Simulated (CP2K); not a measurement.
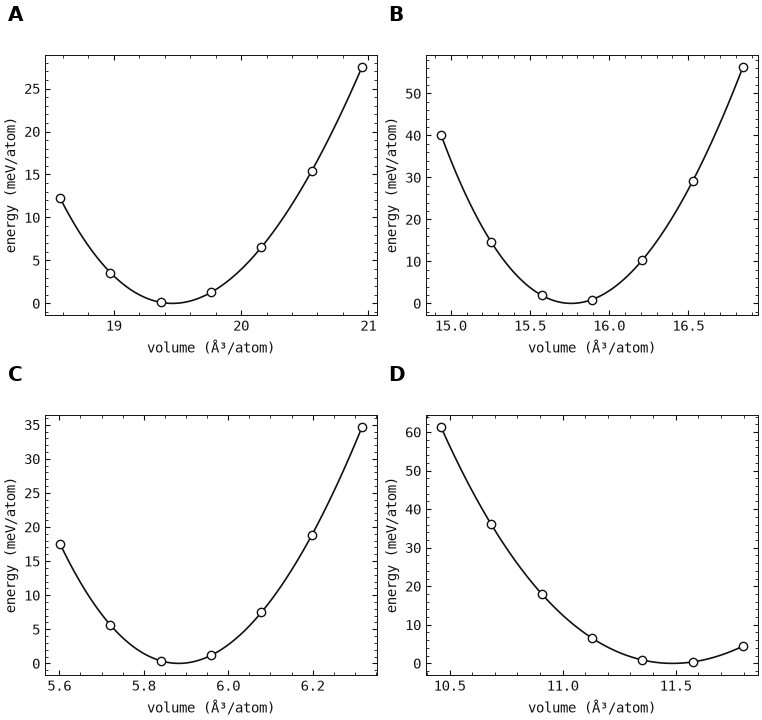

Each panel shows the energy against volume for one of these solids: As, Pm-3m (No. 221); BN, F-43m (No. 216); BePd, Pm-3m (No. 221); Mo, Im-3m (No. 229).

Method: DFT in Gaussian orbitals with a plane-wave density, no spin polarisation; energies at scaled volumes of the given cell, shape and fractions fixed, counted from the fit's minimum, third-order Birch-Murnaghan fit (CP2K 2026.2). Level: r2SCAN.

**Match the panels to the solids.**

A is As (energy from 0.12 meV/atom to 27.50 meV/atom, V0 19.46 Å³/atom, B0 89.5 GPa); B is Mo (energy from 0.92 meV/atom to 56.28 meV/atom, V0 15.76 Å³/atom, B0 272 GPa); C is BN (energy from 0.38 meV/atom to 34.66 meV/atom, V0 5.883 Å³/atom, B0 387 GPa); D is BePd (energy from 0.40 meV/atom to 61.24 meV/atom, V0 11.49 Å³/atom, B0 179 GPa).

Run times: 4 timed runs behind this (r2SCAN equation of state) took 54 s to 30 min of wall time each, on one thread of various AMD EPYC, Arm Neoverse and Intel Xeon processors. The hosts were shared with other jobs, which can slow a run.
